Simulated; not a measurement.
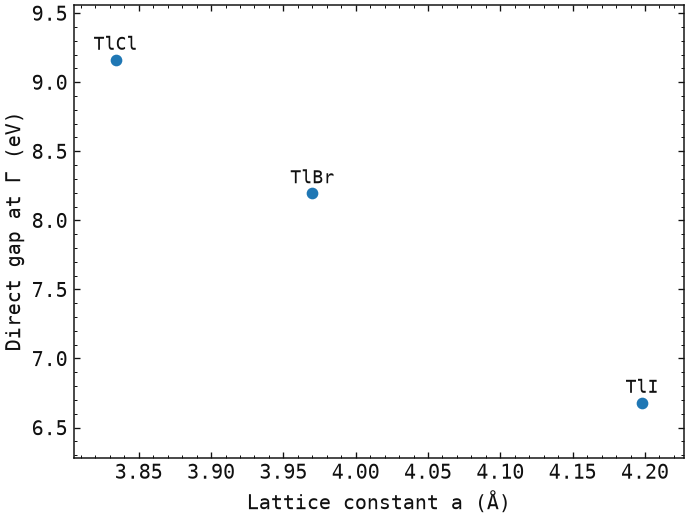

Direct gap at Γ, for three CsCl-type crystals against the lattice constant, each in its database cell. All by the program with PBEsol, without spin-orbit coupling, no moments; potentials: built-in PAW set.

**How does the value at Γ change from Cl to I?**

TlCl 9.16, TlBr 8.20 and TlI 6.68 eV: it falls at each step to the heavier element.

| compound | a (Å) | k mesh | Γ (eV) | smallest gap found (eV) |
| --- | --- | --- | --- | --- |
| TlCl | 3.834 | 8×8×8 | 9.16 | 1.93 |
| TlBr | 3.970 | 8×8×8 | 8.20 | 1.71 |
| TlI | 4.198 | 6×6×6 | 6.68 | 1.52 |

The PAW data sets were made with another functional. Spin-orbit coupling is left out, which matters for Tl, I and Br. In TlCl, TlBr and TlI the smallest gap is indirect or lies off these points.

Time and hardware: 3 timed runs behind this took 2.7 to 4.6 s of wall time each, on one thread of Arm Neoverse V2 or Intel Xeon Platinum 8488C (Sapphire Rapids), where recorded. Some shared hosts; development build.
